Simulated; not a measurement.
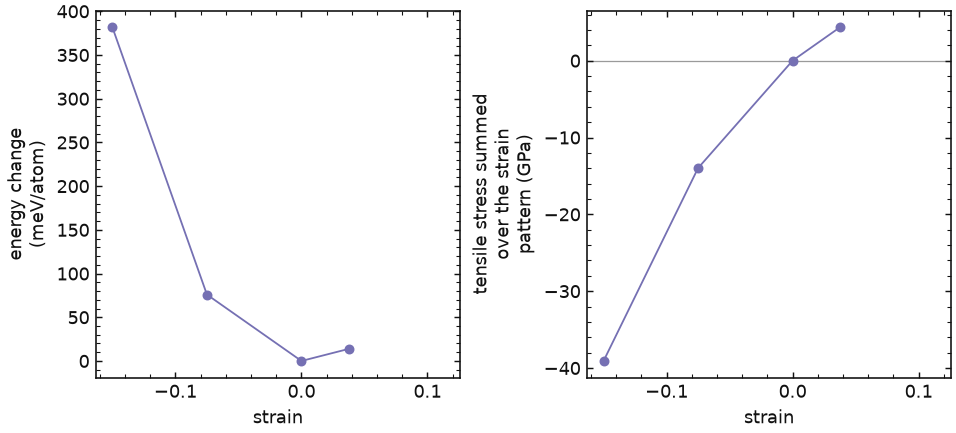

The plot gives the computed energy change and tensile stress summed over the strain pattern against strain for InSe, space group C2/m (No. 12).

Structure:
```
CELL_PARAMETERS angstrom
5.87493 -2.05527 -0.00529
5.87493 2.05527 -0.00529
-1.60512 0.00000 4.27209
ATOMIC_POSITIONS crystal
In 0.88580 0.88580 0.02905
In 0.11420 0.11420 0.97095
Se 0.65472 0.65472 0.63749
Se 0.34528 0.34528 0.36251
```

Calculation: homogeneous strain of a crystal along one Voigt pattern with engineering shear, fractional coordinates fixed, by plane-wave density functional theory with PAW datasets, free energies less that of the undisturbed cell; scalar-relativistic. Level: PBEsol, no spin polarisation.

```csv
setting,value
wave cutoff,420 eV
k mesh,8×8×6
occupations,Gaussian
smearing width,0.05 eV
k shift,"(0, 0, 0) (mesh steps)"
start,relaxed
strain pattern,"(1, 0, 0, 0, 0, 0) (xx yy zz yz xz xy with engineering shear)"
```

The point at strain 0.1125 is left out of the plot. What does the calculation give there?

```
strain  energy change (meV/atom)  tensile stress summed over the strain pattern (GPa)
0.1125                       101                                                  9.4
```

Caveats: gap closes along the scan on a mesh chosen for the insulator.

Time and hardware: 5 of the runs behind this (PBEsol single point; inputs of 4 atoms) needed 23 to 40 s of wall time each (median 27 s), on one thread of Intel Xeon at 2.7 GHz. Launch command: `dft run input.yaml --threads 1 --pin off --max-ram 2560MiB --backend cpu --events-out ev --progress --plain --runs-dir out`. The hosts were shared with other jobs. The program was a development build.
